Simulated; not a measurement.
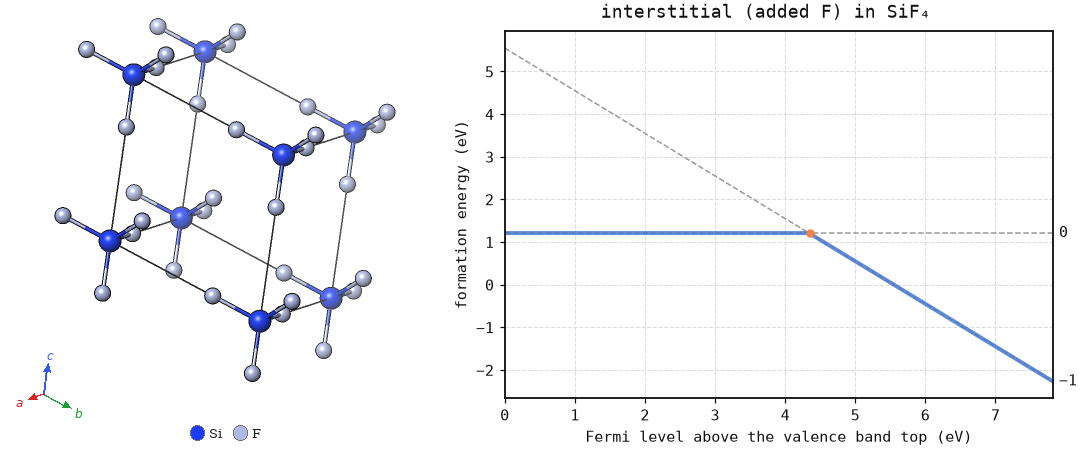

The picture above shows the formation energy of each charge state against the Fermi level for interstitial (added F) in SiF₄. The thick line follows the lowest charge state; the axis spans the host's computed gap. The cell is drawn beside the plot.

Starting cell:
```
CELL_PARAMETERS angstrom
-2.89420 2.89420 2.89420
2.89420 -2.89420 2.89420
2.89420 2.89420 -2.89420
ATOMIC_POSITIONS crystal
Si 0.00000 0.00000 0.00000
F 0.00000 0.68540 0.00000
F 0.31460 0.31460 0.31460
F 0.00000 0.00000 0.68540
F 0.68540 0.00000 0.00000
```

How it was computed, with an electronic-structure code: charge states of a point defect in a periodic supercell, each relaxed, energies over the elements' standard states with the Fermi level at the host's valence band top, point-charge and potential alignment terms added, no band filling term, levels over that top; plane waves with PAW datasets; energies extrapolated to zero smearing. Level: PBE, allowed.

host atoms in supercell 40; wave cutoff 420 eV; k mesh 2×2×2; occupations Gaussian; smearing width 0.01 eV; k shift (0.5, 0.5, 0.5) (mesh steps); start displacement 0 Å; defect kind interstitial; added element F; defect place (0, 0.5, 0.5) (fraction of the host cell vector); host gap 7.819 eV; static dielectric xx yy zz (2, 2, 2).

Question: At which Fermi levels does the stable charge change?

Answer: The stable charge changes at 4.35 eV (0/−1) above the valence band top.

Question: Which charge is stable in p-type, intrinsic and n-type conditions?

Answer: Of the charges run, the lowest is 0 at the valence band top, 0 at mid-gap and −1 at the conduction band bottom, 7.82 eV higher.

Caveats: charged cell in a neutralising background; coarse k mesh; potential alignment in doubt; small supercell; symmetry that the supercell leaves at the site kept.

The computed values:

```csv
charge,formation energy with the Fermi level at the valence band top (eV)
0,1.21
-1,5.55
```

Wall times: PBE single point (40 atoms), 7.3 s on 4 threads of Intel Xeon Platinum 8488C (Sapphire Rapids); PBE relaxation (2 runs, 41 atoms), 96 s to 2.7 min each on 4 threads (processor not recorded). Launch command: `dft run input.yaml --threads 4 --pin off --max-ram 6144MiB --backend cpu --events-out ev --progress --plain --runs-dir out`. Each time covers all that its run computed. Some machines were shared, so the times are rough. The program was a development build.
